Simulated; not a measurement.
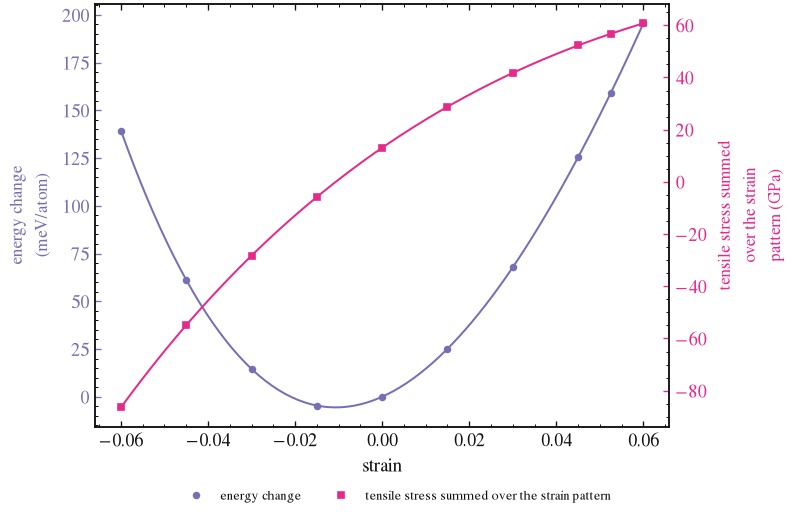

The picture above shows the energy change and tensile stress summed over the strain pattern against strain for HfC, space group Fm-3m (No. 225).

The given structure:
```
CELL_PARAMETERS angstrom
0.00000 2.32500 2.32500
2.32500 0.00000 2.32500
2.32500 2.32500 0.00000
ATOMIC_POSITIONS crystal
Hf 0.50000 0.50000 0.50000
C 0.00000 0.00000 0.00000
```

Computed with an electronic-structure code: homogeneous strain of a crystal along one Voigt pattern with engineering shear, fractional coordinates fixed, by plane-wave density functional theory with PAW datasets, free energies less that of the undisturbed cell; scalar-relativistic. Level: PBEsol, no spin polarisation.

- wave cutoff: 420 eV
- k mesh: 18×18×18
- occupations: Gaussian
- smearing width: 0.15 eV
- k shift: (0, 0, 0) (mesh steps)
- start: as given
- strain pattern: (1, 1, 0, 0, 0, 0) (xx yy zz yz xz xy with engineering shear)

The numbers behind the figure:

| strain | energy change (meV/atom) | tensile stress summed over the strain pattern (GPa) |
| --- | --- | --- |
| −0.0600 | 139 | −86 |
| −0.0450 | 61 | −55 |
| −0.0300 | 15 | −28 |
| −0.0150 | −5 | −6 |
| 0.0000 | 0 | 13 |
| 0.0150 | 25 | 29 |
| 0.0300 | 68 | 42 |
| 0.0450 | 125 | 52 |
| 0.0525 | 159 | 57 |
| 0.0600 | 196 | 61 |

Keep in mind: reference crystal is not relaxed.

Cost: 10 of the runs behind this (PBEsol single point; inputs of 2 atoms) took 8.2 to 17 s of wall time each (median 12 s), on one thread of Arm Neoverse V1. Launch command: `dft run input.yaml --threads 1 --pin off --max-ram 2560MiB --backend cpu --events-out ev --progress --plain --runs-dir out`. The hosts were shared with other jobs. The program was a development build.
